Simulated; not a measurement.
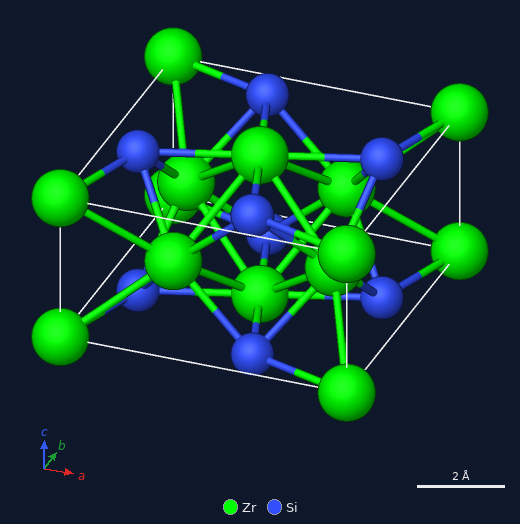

Reference structure: solid Zr3Si2 (set up in P4/mbm). Style: ball-and-stick. Shown: the cell of the calculation, from a free direction.

All numbers below come from an electronic-structure code, DFT PBE, scalar-relativistic, plane waves, PAW. Settings: plane-wave cutoff 420 eV; k-point mesh 6 × 6 × 10; occupations gaussian; smearing width 0.1 eV; no spin polarisation.

The variant: The volume is changed by −12.0 %. The cell's shape and the atoms are relaxed at that volume.

**What is the effect?**

The energy rises by 137 meV per atom. The pressure goes from 0.0 to 21.7 GPa. Both are metals. The drawn cell changes as follows: a = b 7.121 → 6.866 Å (−3.6 %), c 3.695 → 3.498 Å (−5.3 %); the volume changes by −12.0 %. The largest moves relative to the cell, 0.015 Å, are those of Zr atoms. Largest moves by element: Zr 0.015 Å, Si 0.008 Å. Near-neighbour distances before and after: Zr–Zr 3.215 → 3.078 Å, Si–Zr 2.759 → 2.634 Å, Si–Zr 2.829 → 2.713 to 2.729 Å, Si–Si 2.466 → 2.361 Å. The space group stays P4/mbm (No. 127).

Drawn alike, the variant:

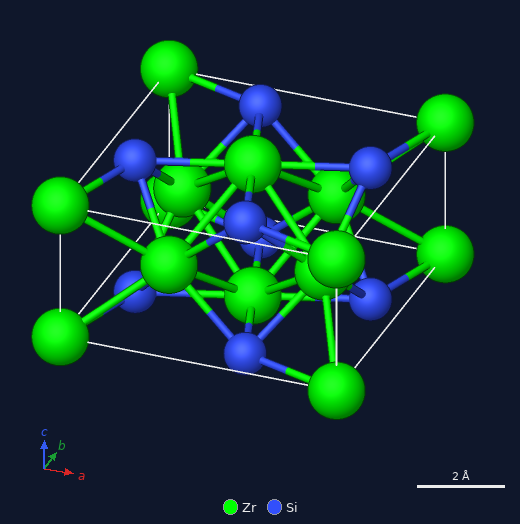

Wall-clock times with 10 atoms in the input: PBE fixed-volume relaxation, 91 s; PBE cell relaxation, 2.2 min. They ran on 2 threads of Arm Neoverse V1. This isn't a like-for-like benchmark. The hosts were shared, so the times are rough. The program was a development build.
